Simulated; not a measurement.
```yaml
crystal:
  lattice:
    - [3.91737, 0.00000, 0.00000]
    - [-1.95869, 3.39254, 0.00000]
    - [0.00000, 0.00000, 25.39519]
  atoms:
    - { symbol: Te, position: [0.00000, 0.00000, 0.29533] }
    - { symbol: Be, position: [0.33333, 0.66667, 0.32682] }
    - { symbol: Te, position: [0.33333, 0.66667, 0.42128] }
    - { symbol: Be, position: [0.66667, 0.33333, 0.45277] }
    - { symbol: Te, position: [0.66667, 0.33333, 0.54723] }
    - { symbol: Be, position: [0.00000, 0.00000, 0.57872] }
    - { symbol: Te, position: [0.00000, 0.00000, 0.67318] }
    - { symbol: Be, position: [0.33333, 0.66667, 0.70467] }
```

Not relaxed (largest force component 1.4 eV/Å).

Level of theory: Kohn-Sham DFT of a periodic cell, PBE, built-in PAW.

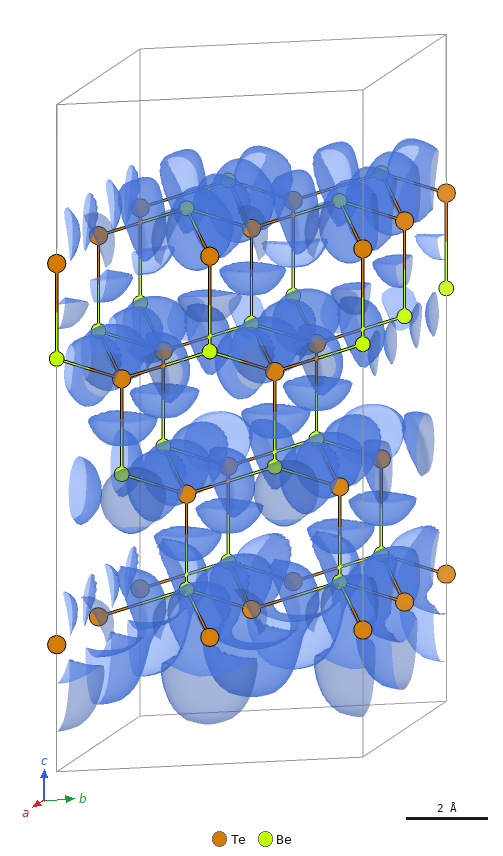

BeTe (slab). Isosurface of the electron localisation function at 0.65 (blue), seen slightly off an axis. Only the valence region is drawn (cores and ρ < 0.01 e/Å³ removed). Sticks mark near contacts.

In a PAW calculation such maps are meaningful between the atoms, not at the nuclei.

Q: What do the ELF domains correspond to?

A: The ELF exceeds this value in twelve regions between bonded Be–Te atoms and one region wrapped around Te (its valence shell), counted in one cell of 8 atoms. Counts are for one cell; the picture repeats the cell along the surface. Along the contacts the grid gives the following. Be–Te (2.40 Å): the ELF peaks at about 0.85 between the atoms.

Timing: the PBE single point behind this (8 atoms in its input) took 8.5 s (wall time) on 4 threads of Arm Neoverse V1, with a peak memory of 0.68 GiB. Launch command: `dft run input.yaml --threads 4 --pin off --max-ram 11264MiB --backend cpu --events-out ev --progress --plain --runs-dir out`. The host was shared, so the time is rough. The program was a development build.
